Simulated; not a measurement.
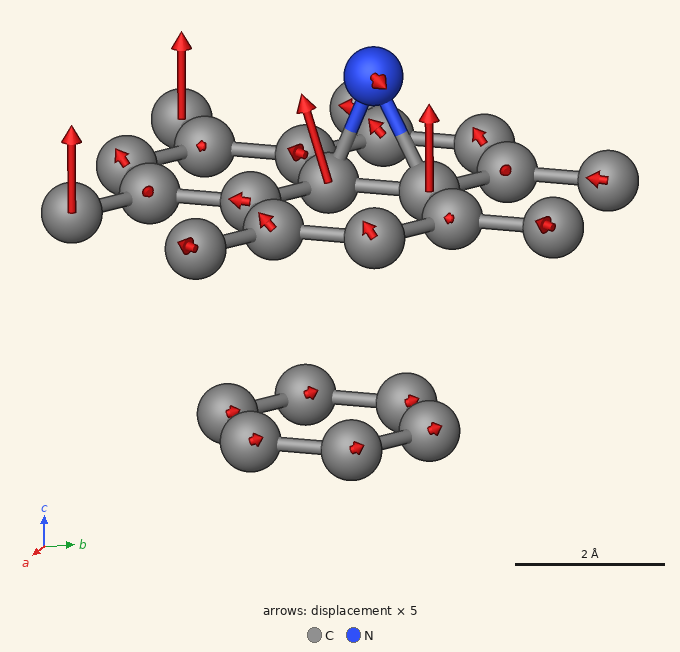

This is a constrained relaxation of a slab of composition C24N (cut from the R-3m phase). The starting structure is drawn; red arrows show the displacements, 5 times their true length.

The picture is a ball-and-stick view of the atoms within 4.2 Å of the atom that moves most (axes of the 2 × 2 repeat of the cell, outlined in the plane, without the vacuum (origin shifted)), seen slightly off an axis.

Case: N at the far end of a hop. The slab is the (0 0 1) face of C with N on it. 8 atoms are held fixed.

Theory: DFT PBE+D3(BJ), scalar-relativistic, plane waves, PAW.

Input
```yaml
crystal:
  lattice:
    - [4.9300990165, 0.0, 0.0]
    - [-2.4650495082, 4.2695909914, 0.0]
    - [0.0, 0.0, 25.69871234]
  atoms:
    - { symbol: C, position: [0.8333333333, 0.6666666667, 0.3307558716] }
    - { symbol: C, position: [0.8333333333, 0.1666666667, 0.3307558716] }
    - { symbol: C, position: [0.3333333333, 0.6666666667, 0.3307558716] }
    - { symbol: C, position: [0.3333333333, 0.1666666667, 0.3307558716] }
    - { symbol: C, position: [0.6666666667, 0.3333333333, 0.330818521] }
    - { symbol: C, position: [0.6666666667, 0.8333333333, 0.330818521] }
    - { symbol: C, position: [0.1666666667, 0.3333333333, 0.330818521] }
    - { symbol: C, position: [0.1666666667, 0.8333333333, 0.330818521] }
    - { symbol: C, position: [0.1666666667, 0.8333333333, 0.4610562199] }
    - { symbol: C, position: [0.1666666667, 0.3333333333, 0.4610562199] }
    - { symbol: C, position: [0.6666666667, 0.8333333333, 0.4610562199] }
    - { symbol: C, position: [0.6666666667, 0.3333333333, 0.4610562199] }
    - { symbol: C, position: [0.0, 0.5, 0.4611188691] }
    - { symbol: C, position: [0.0, 0.0, 0.4611188691] }
    - { symbol: C, position: [0.5, 0.5, 0.4611188691] }
    - { symbol: C, position: [0.5, 0.0, 0.4611188691] }
    - { symbol: C, position: [0.5, 0.0, 0.5913565681] }
    - { symbol: C, position: [0.5, 0.5, 0.5913565681] }
    - { symbol: C, position: [0.0, 0.0, 0.5913565681] }
    - { symbol: C, position: [0.0, 0.5, 0.5913565681] }
    - { symbol: C, position: [0.3333333333, 0.6666666667, 0.5914192174] }
    - { symbol: C, position: [0.3333333333, 0.1666666667, 0.5914192174] }
    - { symbol: C, position: [0.8333333333, 0.6666666667, 0.5914192174] }
    - { symbol: C, position: [0.8333333333, 0.1666666667, 0.5914192174] }
    - { symbol: "N", position: [0.8999041079, 0.3127818823, 0.6510217794], spin: 3.0 }
basis:
  ecutwfc: 420
kpoints:
  mp_grid: { grid: [6, 6, 1] }
hamiltonian:
  xc: pbe
  dispersion: d3bj
scf:
  occupations: { method: gaussian, width: 0.05 }
output:
  forces: true
  eigenvalues: true
  populations: true
magnetization:
  spin_polarized: true
relax:
  adjacent_minimum: "off"
  f_tol: 0.02
  max_steps: 70
  constraints: [{ sites: [0, 1, 2, 3, 4, 5, 6, 7] }]
efield:
  axis: 3
  dipole_correction: true
  ramp_width: 0.04
```

Run as
```bash
dft run input.yaml --threads 4 --pin off --max-ram 10240MiB --backend cpu --events-out ev --progress --plain --runs-dir out
```

Question: Which element moves most?

Answer: Carbon: up to 0.25 Å, against 0.06 Å for nitrogen.

Question: What happened in the run?

Answer: After 4 accepted moves (6 points after the start) the energy has fallen by 0.873 eV per cell of the calculation. The largest force component goes from 2.3 to 0.018 eV/Å. The line search rejected the trial step at point 2 of the run, counted from 0. 1 step only repeated the SCF at the same geometry. The atom that moves furthest is C24 (0.25 Å at 18° to the normal (+c side)). By element the largest moves are C 0.25 Å, N 0.06 Å. The cell doesn't change. Near-neighbour distances that change, for instance: C20–N25 1.729 → 1.468 Å, C24–N25 1.654 → 1.469 Å, C20–C24 1.423 → 1.499 Å, C17–C21 1.423 → 1.384 Å. Bond angles that change, for instance: C17–C24–N25 100.0° → 112.6°, C19–C24–N25 101.9° → 112.6°, C20–C24–N25 67.9° → 59.3°. Cost: 6.4 min on 4 threads of Arm Neoverse V2, on a shared host, peak memory 2 GiB.

Limits of the set-up: the periodic images lie only 4.9 Å apart, so the values are limited by the cell's size.
